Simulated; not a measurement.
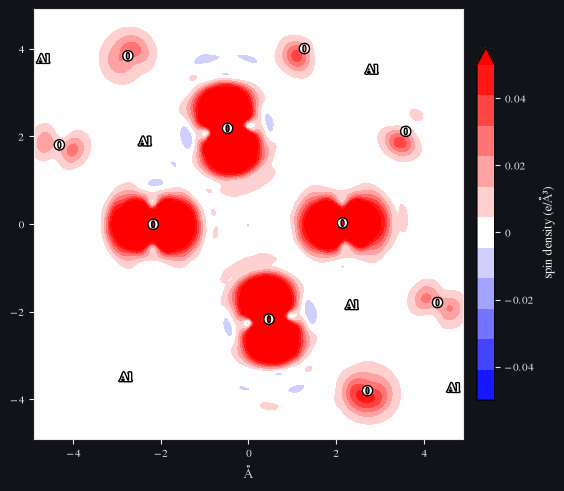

The picture shows: An aluminium vacancy in Al2O3 (60-site supercell, relaxed). Spin density (up less down): a map on a plane through the defect site (centre) and two of its neighbours; periodic copies of the defect may show near the edges.

Host space group R3m; k mesh 2×2×1, Gaussian smearing of 0.05 eV; spin-polarised. The host cell comes from a database of computed structures, not from a measurement. Periodic copies of the defect are only 6.0 Å apart, so its states may overlap. The defect started at one place with small seeded moments; other sites and spin states weren't tried.

Level of theory: DFT PBE, scalar-relativistic, plane waves, PAW.

In a PAW calculation such maps are meaningful between the atoms, not at the nuclei.

> What does the spin density show?

The supercell carries 2.5 μB, not a whole number, so levels are partly filled under the smearing.
The unpaired spin is localised: about 85 % of it stands above the even share that like atoms far from the site hold, and about 90 % lies on the six atoms within 2.3 Å of the site, out of 59. The largest shares are on four O atoms 2.2 Å from the site (65 % together), one O atom 2.2 Å from the site (10 %) and one O atom 2.2 Å from the site (10 %).
Shares are sums over atomic cells sized by the Bader volumes.
The cell has no gap at its Fermi level, so the moment rests on partly filled levels; PBE's spreading of carriers and the small cell can cause this, and an isolated defect may keep a whole moment.
Semilocal functionals tend to spread such a state over equivalent atoms; it may sit on fewer of them in truth.
Semilocal functionals spread out holes in oxides and halides, where they can trap themselves on one or two anions.

Time and hardware: 3 timed runs behind this (inputs of 59 to 60 atoms) needed 6.1 s to 3.1 min of wall time each, on 4 threads of Intel Xeon Platinum 8375C (Ice Lake). Launch command: `dft run input.yaml --threads 4 --pin off --max-ram 10240MiB --backend cpu --events-out ev --progress --plain --runs-dir out`. The machines were shared, so the times are rough. The program was a development build.
